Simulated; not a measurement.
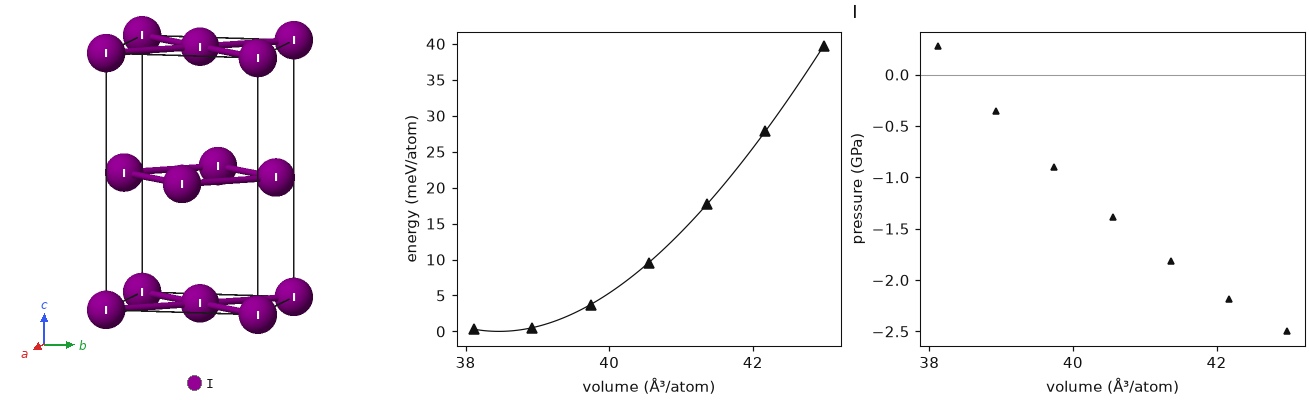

The plot gives the computed energy and pressure against volume for I, space group Fmmm (No. 69). The conventional cell is drawn beside the plot.

Starting cell:
```cif
data_structure
_symmetry_space_group_name_H-M 'P 1'
_symmetry_Int_Tables_number 1
_cell_length_a 4.5698
_cell_length_b 4.4825
_cell_length_c 3.2252
_cell_angle_alpha 70.584
_cell_angle_beta 67.686
_cell_angle_gamma 41.731
_cell_volume 40.55
loop_
_atom_site_label
_atom_site_type_symbol
_atom_site_fract_x
_atom_site_fract_y
_atom_site_fract_z
_atom_site_occupancy
I1 I 0.00000 0.00000 0.00000 1
```

Method: all-electron LAPW DFT, no spin polarisation; energies at scaled volumes of the given cell, shape and fractions fixed, counted from the fit's minimum, third-order Birch-Murnaghan fit. Level: PBEsol.

```json
{"setting": "k mesh", "value": "9×9×9"}
{"setting": "occupations", "value": "Fermi–Dirac"}
{"setting": "smearing width", "value": "0.05 eV"}
{"setting": "potentials", "value": "all electron LAPW, scalar relativistic"}
{"setting": "program settings", "value": "basis error eV/atom 0.0005"}
```

> What equilibrium volume and bulk modulus follow from the curve?

A third-order Birch–Murnaghan fit gives V0 = 38.47 Å³/atom, B0 = 30.3 GPa and B′ = 5.3.

> What does the pressure do across the range?

It falls from 0.28 GPa at volume 38.12 Å³/atom to −2.50 GPa at 42.99 Å³/atom, and changes sign near 38.48 Å³/atom.

Note: the atomic fractions, and in a volume scan the shape, are frozen while scaling, which makes layered, chain and framework solids too stiff.

The computed values:

```json
{"volume (Å³/atom)": "38.12", "energy (meV/atom)": "0.30", "pressure (GPa)": "0.28"}
{"volume (Å³/atom)": "38.93", "energy (meV/atom)": "0.52", "pressure (GPa)": "-0.35"}
{"volume (Å³/atom)": "39.74", "energy (meV/atom)": "3.74", "pressure (GPa)": "-0.90"}
{"volume (Å³/atom)": "40.55", "energy (meV/atom)": "9.58", "pressure (GPa)": "-1.39"}
{"volume (Å³/atom)": "41.36", "energy (meV/atom)": "17.72", "pressure (GPa)": "-1.81"}
{"volume (Å³/atom)": "42.17", "energy (meV/atom)": "27.85", "pressure (GPa)": "-2.18"}
{"volume (Å³/atom)": "42.99", "energy (meV/atom)": "39.72", "pressure (GPa)": "-2.50"}
```

Cost: the PBEsol equation of state behind this took 61 s (wall time) on one thread of Intel Xeon Platinum 8488C (Sapphire Rapids). The host was shared, so the time is rough. The program was a development build.
